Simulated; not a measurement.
Here is a crystal structure:

Space group Immm (No. 71). a = 3.520 Å, b = 3.784 Å, c = 4.449 Å, α = 90.00°, β = 90.00°, γ = 90.00°
| atom | site | symmetry | x | y | z |
| --- | --- | --- | --- | --- | --- |
| Zr | 2a | mmm | 0.0000 | 0.0000 | 0.0000 |
| H | 4j | mm2 | 0.5000 | 0.0000 | 0.7500 |

### Before looking at a picture, describe the arrangement of atoms.

Formula: ZrH2. The structure has Immm (No. 71) symmetry and a body-centred orthorhombic lattice. Counting shared atoms by their share gives 2 Zr, 4 H, or 6 atoms. The coordination shell of Zr holds eight H in a distorted cubic arrangement at 2.08 to 2.19 Å. Each H atom is coordinated by four Zr in a distorted tetrahedral arrangement at 2.08 to 2.19 Å. Not all metal-metal contacts are counted. The bonds build a three-dimensional framework.

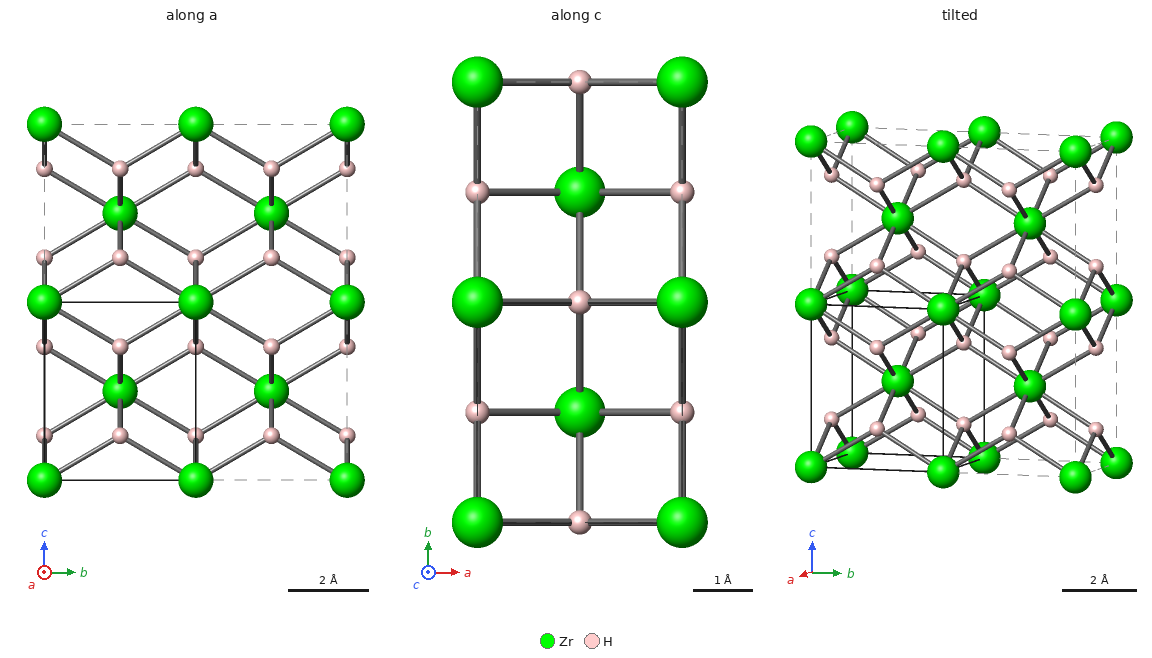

Structure drawing (ball-and-stick), viewed along the a axis, along the c axis and slightly off an axis. One conventional unit cell is drawn solid; the view covers 1×2×2 cells.

It goes back to a structure as deposited in the Crystallography Open Database. The cell was then strained or its atoms displaced on purpose. It was run through an electronic-structure code as a DFT input.

At this level of theory the cell isn't at rest (stretched, at -9 GPa), so its distances can differ from those at equilibrium, the more so the softer the solid.

The r2SCAN single point behind this (3 atoms in its input) took 31 s on one thread (processor not recorded). The program was a development build.
